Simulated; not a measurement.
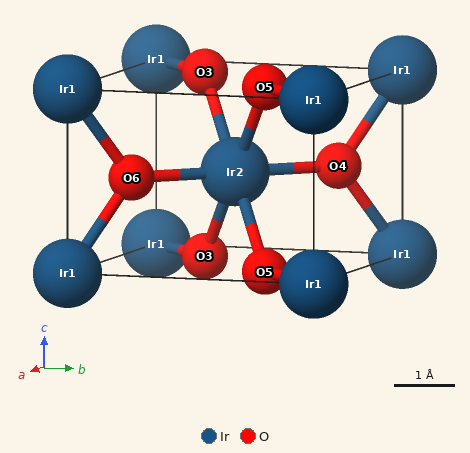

Fig. 1: The input geometry (ball-and-stick view of the cell of the calculation, seen slightly off an axis; atoms are numbered from 1 in the order of the input).

# Run report: IrO2, single-point calculation

The run: single-point calculation of IrO2 (P4₂/mnm, 6 atoms in the cell). Method and program: DFT, r2SCAN, plane waves, PAW.

The structure derives from an entry of the Crystallography Open Database. The run did not end well. Figures and captions count atoms from 1; the log counts them from 0 in places.

## The input
```yaml
crystal:
  lattice:
    - [4.4313048619, 0.0, 0.0]
    - [0.0, 4.4313048619, 0.0]
    - [0.0, 0.0, 3.1446404899]
  atoms:
    - { symbol: Ir, position: [0.0, 0.0, 0.0] }
    - { symbol: Ir, position: [0.5, 0.5, 0.5] }
    - { symbol: O, position: [0.3089688865, 0.3089688865, 0.0] }
    - { symbol: O, position: [0.1910311135, 0.8089688865, 0.5] }
    - { symbol: O, position: [0.6910311135, 0.6910311135, 0.0] }
    - { symbol: O, position: [0.8089688865, 0.1910311135, 0.5] }
  symmetry: { detect: false }
basis:
  ecutwfc: 500
kpoints:
  mp_grid: { grid: [8, 8, 12] }
hamiltonian:
  xc: r2scan
scf:
  occupations: { method: gaussian, width: 0.1 }
  eigensolver: { kind: davidson }
output:
  forces: true
  eigenvalues: true
  stress: true
```

Launched with:
```bash
dft run input.yaml --threads 2 --pin off --max-ram 5120MiB --backend cpu --events-out ev --progress --plain --runs-dir out
```

## Output
```
Engine: dft, aarch64-unknown-linux-gnu
Pseudopotentials: kind: paw
Pseudopotential: Ir, paw, valence charge 17, recommended cutoff 500 eV (meta_gga), Ir.paw
Pseudopotential: O, paw, valence charge 6, recommended cutoff 500 eV (meta_gga), O.paw
Functional definition: r2SCAN
  parameter k0 = 0.174
  parameter k1 = 0.065
  parameter a1 = 4.9479
  exchange = r2scan_x(k0 = k0, k1 = k1, a1 = a1)
  correlation = r2scan_c
Crystal: 6 atoms, lattice volume = 61.750 Å³
Basis set: ecut = 500 eV, 1535 PW (Γ), exchange–correlation on 144×144×96 points (64 copies of the dense FFT grid, shifted against one another)
Bands: 35, of which v1, the nominal top of the filled ones, is band 29 counted from 1 (28 counted from 0)
Symmetry: 1 space group operations
k-points: 388 of 768 (time reversal used)
Non-local potential: Ir, projectors of the file, l = 0: 3, l = 1: 2, l = 2: 2, l = 3: 1
Non-local potential: O, projectors of the file, l = 0: 2, l = 1: 2, l = 2: 1
PAW form: soft (Blöchl's): semilocal exchange-correlation on the pseudo side does not see the compensation charge
PAW frozen core: Ir, regenerated for the run's functional (the file was generated under x = pbe(κ = 0.804, μ = 0.2195149727645171), c = pbe(β = 0.06672455060314922))
PAW frozen core: O, regenerated for the run's functional (the file was generated under x = pbe(κ = 0.804, μ = 0.2195149727645171), c = pbe(β = 0.06672455060314922))
PAW one-centre angular grid: Ir, 590 points (default); XC on 160 Gauss nodes
PAW one-centre angular grid: O, 302 points (default); XC on 160 Gauss nodes
Initial density: superposition of atomic densities (neutral atoms: chi_scale 0, normalization atom), corrected by the library's trained network
Initial wavefunctions: pseudopotential atomic-orbital guess
Functional: x = r2scan, c = r2scan; τ floored in thin density (d = 2e-4 eV/Å³)
SCF iter   1: F=—  HF=-26166.819567 eV  |F-HF|=—  |Δ(HF+E_count)|=         —  Δρ=1.00e-2  dr2=1.54e-2  dr2_τ=5.83e-1  ethr=1.77e-3  ⟨swp⟩=6.7  Hψ=56540  notcnv=2
preconditioner: auto → LDOS  [metal: Δε(μ)=0.023 eV  Ē_g=12.125 eV  σ=0.100 eV  W_gap=0.13  n_scr=18 (ndim 8)  ℏωp=30.6 eV  f_vac=0.023  D(μ)=2.27/eV (n_scr^D=18)  β→1.0]
SCF iter   2: F=—  HF=-26167.028021 eV  |F-HF|=—  |Δ(HF+E_count)|=   2.08e-1  Δρ=3.16e-3  dr2=4.70e-3  dr2_τ=6.65e-4  ethr=2.65e-5  ⟨swp⟩=3.8  Hψ=39230  notcnv=0  defer=85
iter 3 solved again at ethr=5.53e-7 eV; its pass at ethr=8.10e-6 eV (dr2=3.21e-4 eV) is discarded
SCF iter   3: F=—  HF=-26167.027658 eV  |F-HF|=—  |Δ(HF+E_count)|=   3.62e-4  Δρ=1.31e-3  dr2=3.22e-4  dr2_τ=2.75e-4  ethr=5.53e-7  ⟨swp⟩=2.3  Hψ=56025  notcnv=0  defer=4
SCF iter   4: F=—  HF=-26167.027637 eV  |F-HF|=—  |Δ(HF+E_count)|=   2.13e-5  Δρ=3.80e-4  dr2=7.85e-5  dr2_τ=3.15e-6  ethr=5.53e-7  ⟨swp⟩=3.0  Hψ=31669  notcnv=0  defer=2
SCF iter   5: F=—  HF=-26167.027624 eV  |F-HF|=—  |Δ(HF+E_count)|=   1.26e-5  Δρ=1.54e-4  dr2=1.65e-5  dr2_τ=5.37e-7  ethr=1.35e-7  ⟨swp⟩=2.0  Hψ=24989  notcnv=0  defer=2
```

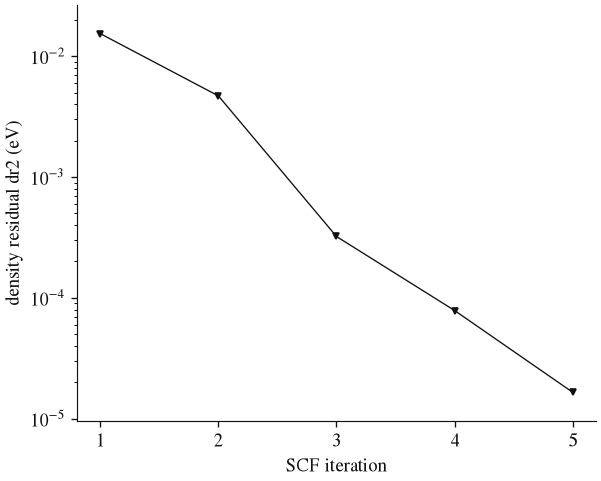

Fig. 2: Convergence of the self-consistent field: density residual dr2 against the SCF iteration. The run ended after 5 iterations.

```
Error: SIGTERM received: cancelled by the caller after 5 completed SCF iterations
```

## Outcome

| quantity | value |
| --- | --- |
| outcome | stopped at the time limit |
| space group (tolerance 0.01 Å) | P4₂/mnm (136) |
| hardware | 2 threads of Arm Neoverse V1, 112 GiB of memory available, shared host |
| wall time | 80 s (CPU time 2.7 min) |
| peak memory | 0.74 GiB |

## What went wrong

Settings chosen away from the usual ones: crystal.symmetry set to {"detect": false}; scf.eigensolver.kind set to davidson. The run was cut off by its time limit, so the output is incomplete.
